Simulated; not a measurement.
**Geometry relaxation of TaS2 (part 1 of 2)**

System: TaS2 (P-3m1, 3 atoms in the cell).
Method: DFT PBE, scalar-relativistic, plane waves, PAW, spin-polarised.

The structure derives from an entry of the Crystallography Open Database.

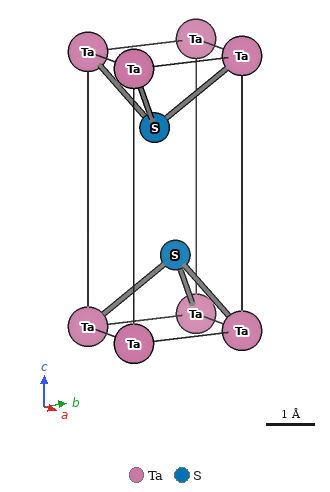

*The input geometry (ball-and-stick view of the cell of the calculation, seen slightly off an axis). An atom can appear more than once, as a periodic image.*

Near neighbours in the periodic cell (some may lie outside the picture): Ta has 6 S at 2.43 Å; S has 3 Ta at 2.43 Å.

## Input file
```yaml
crystal:
  lattice:
    - [3.350001398, 0.0, 0.0]
    - [-1.675000699, 2.9011863134, 0.0]
    - [0.0, 0.0, 5.859998736]
  atoms:
    - { symbol: Ta, position: [0.0, 0.0, 0.0], spin: 0.05 }
    - { symbol: S, position: [0.3333333333, 0.6666666667, 0.25] }
    - { symbol: S, position: [0.6666666667, 0.3333333333, 0.75] }
basis:
  ecutwfc: 420
  ecutrho_ratio: 4
kpoints:
  mp_grid: { grid: [12, 12, 6] }
hamiltonian:
  xc: pbe
scf:
  occupations: { method: gaussian, width: 0.05 }
  lower_state_search: "off"
output:
  forces: true
  stress: true
  eigenvalues: true
  populations: true
magnetization:
  spin_polarized: true
relax:
  f_tol: 0.02
  max_steps: 40
  cell: { stress_tol: 0.2, fix: [volume] }
checkpoint:
  read: start.run
  write: ck
  compress: false
  write_wavefunctions: false
  write_every: 100000
```

Run on 4 threads of Arm Neoverse V2, 24 GiB of memory available, shared host.

Launch command:
```bash
dft run input.yaml --threads 4 --pin off --max-ram 9216MiB --backend cpu --events-out ev --progress --plain --runs-dir out
```

## Output
```
Warning: checkpoint.read: spin seed differs: saved f3a81d479894…, current f586ef76afa8…; the loaded state replaces the seed-built initial guess (but the starting_ns of a DFT+U solve that opens without the state's occupation matrices), so the run may converge into the producing seed's basin, or, where the symmetry group that follows from this deck's starting moments and starting_ns does not hold the saved magnetisation, lose that magnetisation at its first build. Where atoms have moved since the state was saved, this difference can also decide whether moments are moved with them. A self-consistent run of this deck without the state starts from its starting moments and, under a DFT+U term, its starting_ns
Engine: dft, aarch64-unknown-linux-gnu
Pseudopotentials: kind: paw
Pseudopotential: Ta, paw, valence charge 13, recommended cutoff 420 eV (normal), Ta.paw
Pseudopotential: S, paw, valence charge 6, recommended cutoff 420 eV (normal), S.paw
Functional definition: PBE
  parameter kappa = 0.804
  parameter beta = 0.06672455060314922
  exchange = pbe_x(kappa = kappa, mu = beta*pi^2/3)
  correlation = pbe_c(beta = beta)
Crystal: 3 atoms, lattice volume = 56.953 Å³
Basis set: ecut = 420 eV, 1135 PW (Γ), exchange–correlation on 48×48×80 points (8 copies of the dense FFT grid, shifted against one another)
Bands: 17, of which v1, the nominal top of the filled ones, is band 13 counted from 1 (12 counted from 0)
Symmetry: 12 space group operations
Space group: P-3m1 (ITA 164), of the structure as read, at distance tolerance 3.8e-5 Å
Magnetic group: BNS 164.85 (UNI 1315), of the structure as read, at distance tolerance 3.8e-5 Å
k-points: 100 of 864
Non-local potential: Ta, projectors of the file, l = 0: 3, l = 1: 2, l = 2: 2, l = 3: 1
Non-local potential: S, projectors of the file, l = 0: 2, l = 1: 2, l = 2: 2
PAW form: soft (Blöchl's): semilocal exchange-correlation on the pseudo side does not see the compensation charge
PAW one-centre angular grid: Ta, 590 points (default); XC on 64 Gauss nodes
PAW one-centre angular grid: S, 110 points (default); XC on 64 Gauss nodes
Initial density: read from a saved state, or passed on in memory by an earlier SCF of this step, an earlier step, the calling program or the single point that the run made first
Stability of the state it starts from, as read at its close in the collinear treatment: not read negative (Ritz values of 1 − χ₀K, real part plus size of imaginary part, from 0.82 to 0.94, by its mixing steps under the symmetry group of the SCF that read it); its run was given moments
Starting moments: Σ|m| = 0.05 μB on 1 of 3 sites; this step starts from the density that it was given
Initial wavefunctions: pseudopotential atomic-orbital guess
Functional: x = pbe(κ = 0.804, μ = 0.2195149727645171), c = pbe(β = 0.06672455060314922)
iter 1 solved again at ethr=3.22e-7 eV; its pass at ethr=3.10e-3 eV (dr2=8.05e-5 eV) is discarded
SCF iter   1: F=—  HF=-11739.359067 eV  |F-HF|=—  |Δ(HF+E_count)|=         —  Δρ=4.03e-7 (↑4.03e-7 ↓3.93e-7)  dr2=4.98e-10  dr2_m=1.57e-12  M=-0.000 μB ∫|m|=0.000 μB  β_m=0.30  ethr=3.22e-7  ⟨swp⟩=3.0  Hψ=28367  notcnv=0
eigensolver tolerance schedule: the retry pair's looser diagonalisation over-reported the residual by 161574.80 of it (diagonalisation noise at an unbounded share of the residual, at the tolerance the schedule requests for it); recorded, not acted on — ethr = c·dr2/N_el stays at c = 1.0e-1
preconditioner: auto → Kerker (q_TF=auto, 2.378 Å⁻¹)  [metal: Δε(μ)=0.009 eV  Ē_g=9.008 eV  σ=0.050 eV  W_gap=0.10  n_scr=10 (ndim 8)  ℏωp=20.3 eV  f_vac=0.011  D(μ)=2.04/eV (n_scr^D=22)]
spin=Collinear: Kerker preconditioning applied to the charge; magnetization (m = ρ↑ − ρ↓) channel mixes plain (no charge-response kernel on spin).
SCF iter   2: F=-11739.359067 eV  HF=-11739.359067 eV  |F-HF|=8.37e-11  |Δ(HF+E_count)|=   1.05e-8  Δρ=1.95e-7 (↑1.90e-7 ↓1.95e-7)  dr2=8.93e-11  dr2_m=1.15e-12  M=-0.000 μB ∫|m|=0.000 μB  ethr=1.99e-12  ⟨swp⟩=6.6  Hψ=14553  notcnv=0
WARN: the starting moments were not kept: the SCF closed with an absolute magnetisation of 4.6e-6 μB, where they sum to 0.05 μB in size (1 site). That is at most 0.1 of that sum. Measured as dr2_m measures the in/out step, that magnetisation stands 3.1e-12 eV from none, at or under the dr2_threshold of 1.0e-7 eV: it is no larger than a step whose dr2_m would equal this threshold. The system may hold no moment; this SCF shows only that its start led to no more than that. This SCF took its magnetisation from a saved state (the deck's checkpoint.read, a session's seed or a resume), or from the single point or search that the run made first, and not from the starting moments. Where the run's atoms have moved since that state, how it is taken is a key of its own (checkpoint.density_extrapolation: follow_atoms, where typed, takes the whole of its magnetisation to them with its atoms, but for some exceptions; the density_extrapolation keyword of a session's seed is the same key). To be rid of a resumed run's state, run its deck in a fresh run directory. To be rid of the state of a single point that the run made first, give starting moments in the input or, where a deck that gives them still makes one, type scf.lower_state_search: off. To try another start, run it without that state.
SCF 1 converged in 2 iterations: F = -11739.359067 eV  dr2 = 8.93e-11
  greatest PAW one-centre occupation: 0.999 electrons in one spin orbital (limit 2), on the Ta atom at site 0 (counted from 0), in its partial waves of l = 0
relax step   1: F+E_penalty+E_count = -11739.35906664 eV  Δ(F+E_penalty+E_count) = +0.000e0 eV  max|allowed force component| = 1.234e0 eV/Å  Δτ_max = 0.0000 Å  P = +9.160 GPa  Ω = 56.953 Å³  fix = [volume]  reactions: volume +9.160 GPa  (2 SCF iters, dr2 threshold 1.00e-7 eV, accepted)
Basis set: ecut = 420 eV, 1123 PW (Γ), exchange–correlation on 48×48×80 points (8 copies of the dense FFT grid, shifted against one another)
Initial density: handed on by an earlier stage of this run
Initial wavefunctions: those handed on with the density
iter 1 solved again at ethr=6.97e-5 eV; its pass at ethr=3.10e-3 eV (dr2=1.74e-2 eV) is discarded
SCF iter   1: F=—  HF=-11739.411085 eV  |F-HF|=—  |Δ(HF+E_count)|=         —  Δρ=2.90e-3 (↑2.90e-3 ↓2.90e-3)  dr2=1.72e-2  dr2_m=1.81e-7  M=-0.000 μB ∫|m|=0.000 μB  β_m=0.30  ethr=6.97e-5  ⟨swp⟩=1.3  Hψ=22426  notcnv=0
preconditioner: auto → Kerker (q_TF=auto, 2.378 Å⁻¹)  [metal: Δε(μ)=0.033 eV  Ē_g=8.690 eV  σ=0.050 eV  W_gap=0.35  n_scr=10 (ndim 8)  ℏωp=20.3 eV  f_vac=0.004  D(μ)=1.19/eV (n_scr^D=2)]
spin=Collinear: Kerker preconditioning applied to the charge; magnetization (m = ρ↑ − ρ↓) channel mixes plain (no charge-response kernel on spin).
SCF iter   2: F=—  HF=-11739.409517 eV  |F-HF|=—  |Δ(HF+E_count)|=   1.57e-3  Δρ=2.15e-3 (↑2.15e-3 ↓2.15e-3)  dr2=9.22e-3  dr2_m=1.01e-7  M=-0.000 μB ∫|m|=0.000 μB  β_m=0.65  ethr=6.89e-5  ⟨swp⟩=1.0  Hψ=3400  notcnv=0
SCF iter   3: F=—  HF=-11739.407691 eV  |F-HF|=—  |Δ(HF+E_count)|=   1.83e-3  Δρ=3.26e-4 (↑3.26e-4 ↓3.26e-4)  dr2=3.07e-4  dr2_m=7.11e-10  M=-0.000 μB ∫|m|=0.000 μB  β_m=0.76  ethr=3.69e-5  ⟨swp⟩=2.5  Hψ=5114  notcnv=0
SCF iter   4: F=—  HF=-11739.407683 eV  |F-HF|=—  |Δ(HF+E_count)|=   7.90e-6  Δρ=1.23e-4 (↑1.23e-4 ↓1.23e-4)  dr2=4.04e-5  dr2_m=7.23e-11  M=-0.000 μB ∫|m|=0.000 μB  β_m=0.88  ethr=1.23e-6  ⟨swp⟩=2.0  Hψ=5106  notcnv=0
SCF iter   5: F=—  HF=-11739.407694 eV  |F-HF|=—  |Δ(HF+E_count)|=   1.10e-5  Δρ=2.37e-5 (↑2.37e-5 ↓2.37e-5)  dr2=1.94e-6  dr2_m=9.06e-12  M=-0.000 μB ∫|m|=0.000 μB  β_m=0.94  ethr=1.62e-7  ⟨swp⟩=2.5  Hψ=5023  notcnv=0
SCF iter   6: F=-11739.407695 eV  HF=-11739.407695 eV  |F-HF|=7.36e-8  |Δ(HF+E_count)|=   1.03e-6  Δρ=6.07e-6 (↑6.07e-6 ↓6.07e-6)  dr2=2.82e-7  dr2_m=1.09e-13  M=-0.000 μB ∫|m|=0.000 μB  ethr=1.20e-9  ⟨swp⟩=5.5  Hψ=14616  notcnv=0
the starting moments were not kept: the SCF closed with an absolute magnetisation of 3.6e-7 μB, where they sum to 0.05 μB in size (1 site). That is at most 0.1 of that sum. Measured as dr2_m measures the in/out step, that magnetisation stands 1.2e-14 eV from none, at or under the dr2_threshold of 3.0e-7 eV: it is no larger than a step whose dr2_m would equal this threshold.
SCF 2 converged in 6 iterations: F = -11739.407695 eV  dr2 = 2.82e-7
relax step   2: F+E_penalty+E_count = -11739.40769460 eV  Δ(F+E_penalty+E_count) = -4.863e-2 eV  max|allowed force component| = 7.709e-1 eV/Å  Δτ_max = 0.1091 Å  P = -0.681 GPa  Ω = 56.953 Å³  fix = [volume]  reactions: volume -0.681 GPa  (6 SCF iters, dr2 threshold 3.00e-7 eV, accepted)
iter 1 solved again at ethr=1.11e-5 eV; its pass at ethr=3.10e-3 eV (dr2=2.76e-3 eV) is discarded
SCF iter   1: F=—  HF=-11739.448224 eV  |F-HF|=—  |Δ(HF+E_count)|=         —  Δρ=1.09e-3 (↑1.09e-3 ↓1.09e-3)  dr2=2.35e-3  dr2_m=1.52e-7  M=0.000 μB ∫|m|=0.000 μB  β_m=0.30  ethr=1.11e-5  ⟨swp⟩=2.0  Hψ=23644  notcnv=0
preconditioner: auto → Kerker (q_TF=auto, 2.378 Å⁻¹)  [metal: Δε(μ)=0.016 eV  Ē_g=8.784 eV  σ=0.050 eV  W_gap=0.18  n_scr=10 (ndim 8)  ℏωp=20.3 eV  f_vac=0.007  D(μ)=1.60/eV (n_scr^D=10)]
spin=Collinear: Kerker preconditioning applied to the charge; magnetization (m = ρ↑ − ρ↓) channel mixes plain (no charge-response kernel on spin).
SCF iter   2: F=—  HF=-11739.448003 eV  |F-HF|=—  |Δ(HF+E_count)|=   2.22e-4  Δρ=8.16e-4 (↑8.10e-4 ↓8.16e-4)  dr2=1.22e-3  dr2_m=8.37e-8  M=0.000 μB ∫|m|=0.000 μB  β_m=0.65  ethr=9.41e-6  ⟨swp⟩=1.0  Hψ=3400  notcnv=0
SCF iter   3: F=—  HF=-11739.447815 eV  |F-HF|=—  |Δ(HF+E_count)|=   1.88e-4  Δρ=1.40e-4 (↑1.40e-4 ↓1.40e-4)  dr2=5.84e-5  dr2_m=1.20e-9  M=0.000 μB ∫|m|=0.000 μB  β_m=0.74  ethr=4.87e-6  ⟨swp⟩=2.7  Hψ=5210  notcnv=0
SCF iter   4: F=—  HF=-11739.447814 eV  |F-HF|=—  |Δ(HF+E_count)|=   9.64e-7  Δρ=5.06e-5 (↑5.06e-5 ↓5.06e-5)  dr2=8.46e-6  dr2_m=8.64e-11  M=0.000 μB ∫|m|=0.000 μB  β_m=0.87  ethr=2.33e-7  ⟨swp⟩=1.4  Hψ=3851  notcnv=0
SCF iter   5: F=—  HF=-11739.447815 eV  |F-HF|=—  |Δ(HF+E_count)|=   1.49e-6  Δρ=1.27e-5 (↑1.27e-5 ↓1.26e-5)  dr2=9.49e-7  dr2_m=9.22e-12  M=0.000 μB ∫|m|=0.000 μB  β_m=0.94  ethr=3.38e-8  ⟨swp⟩=2.2  Hψ=5128  notcnv=0
SCF iter   6: F=-11739.447816 eV  HF=-11739.447816 eV  |F-HF|=7.23e-9  |Δ(HF+E_count)|=   2.47e-7  Δρ=3.11e-6 (↑3.11e-6 ↓3.11e-6)  dr2=5.16e-8  dr2_m=4.84e-13  M=0.000 μB ∫|m|=0.000 μB  ethr=1.20e-9  ⟨swp⟩=5.0  Hψ=13423  notcnv=0
the starting moments were not kept: the SCF closed with an absolute magnetisation of 1.6e-6 μB, where they sum to 0.05 μB in size (1 site). That is at most 0.1 of that sum. Measured as dr2_m measures the in/out step, that magnetisation stands 3.2e-13 eV from none, at or under the dr2_threshold of 3.0e-7 eV: it is no larger than a step whose dr2_m would equal this threshold.
SCF 3 converged in 6 iterations: F = -11739.447816 eV  dr2 = 5.16e-8
relax step   3: F+E_penalty+E_count = -11739.44781555 eV  Δ(F+E_penalty+E_count) = -4.012e-2 eV  max|allowed force component| = 2.673e-2 eV/Å  Δτ_max = 0.0359 Å  P = +2.466 GPa  Ω = 56.953 Å³  energy of the carried Pulay correction = -4.824e-18 eV  fix = [volume]  reactions: volume +2.466 GPa  (6 SCF iters, dr2 threshold 3.00e-7 eV, accepted)
iter 1 solved again at ethr=3.74e-6 eV; its pass at ethr=3.10e-3 eV (dr2=9.36e-4 eV) is discarded
```
